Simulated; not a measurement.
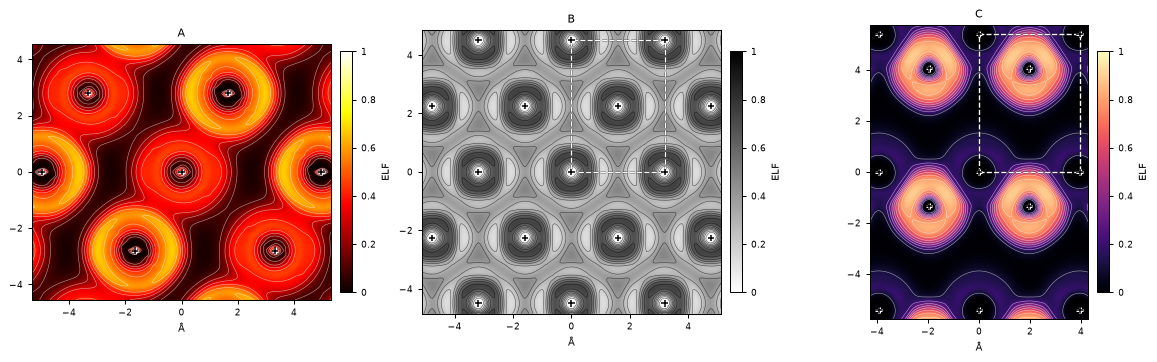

The electron localisation function of 3 systems, each on a plane through atoms (crosses mark nuclei in the plane).

Level of theory: DFT PBE, scalar-relativistic, plane waves, PAW.

System 1: ZnS, the (100) plane of the conventional cell. Space group I-4m2; changed on purpose from its base cell (strain +0.030 along x and y, +0.000 along z, atoms carried along); computed pressure about −3 GPa in this cell.

```xyz
4
Lattice="2.7858 -2.7858 0.0000 2.7858 2.7858 0.0000 0.0000 0.0000 5.4093" Properties=species:S:1:pos:R:3 pbc="T T T"
Zn    0.0000    0.0000    0.0000
Zn    2.7858    0.0000    2.7046
S     1.3929   -1.3929    1.3523
S     1.3929    1.3929    4.0570
```

System 2: W, the (11̄0) plane of the conventional cell. Space group Im-3m.

System 3: BiTe, the (110) plane of the conventional cell. Space group R-3m; a structure from a database of computed crystals, not necessarily the ambient phase; computed without spin polarisation.

```xyz
6
Lattice="4.8454 0.0000 0.0000 -2.4227 4.1963 0.0000 0.0000 0.0000 9.9519" Properties=species:S:1:pos:R:3 pbc="T T T"
Bi    0.0000    2.7975    1.6587
Bi    0.0000    0.0000    4.9759
Bi    2.4227    1.3987    8.2932
Te    0.0000    0.0000    0.0000
Te    2.4227    1.3987    3.3173
Te    0.0000    2.7975    6.6346
```

Q: Which map belongs to which system?

A: Panel A is system 3, BiTe: the plane holds Bi and Te. Bi–Te (3.25 Å): the ELF peaks at about 0.60 in the valence shell of Te, 1.3 Å from its nucleus, and drops to about 0.35 between the two atoms. Panel B is system 2, W: the plane holds W. W–W (2.76 Å): the ELF is about 0.40 at the midpoint. Panel C is system 1, ZnS: the plane holds Zn and S. Zn–S (2.39 Å): the ELF peaks at about 0.90 in the valence shell of S, 0.8 Å from its nucleus, and is about 0.55 at the midpoint.

Wall times: PBE cell relaxation, 2.5 s on 4 threads of Arm Neoverse V2; PBE single point (2 runs, 2 atoms), 7.8 to 18 s each on one thread of Arm Neoverse V1. Launch command of the longest: `dft run input.yaml --threads 1 --pin off --max-ram 2560MiB --backend cpu --events-out ev --progress --plain --runs-dir out`. The times give a sense of scale, and aren't a controlled comparison. The hosts were shared, so the times are rough. The program was a development build.
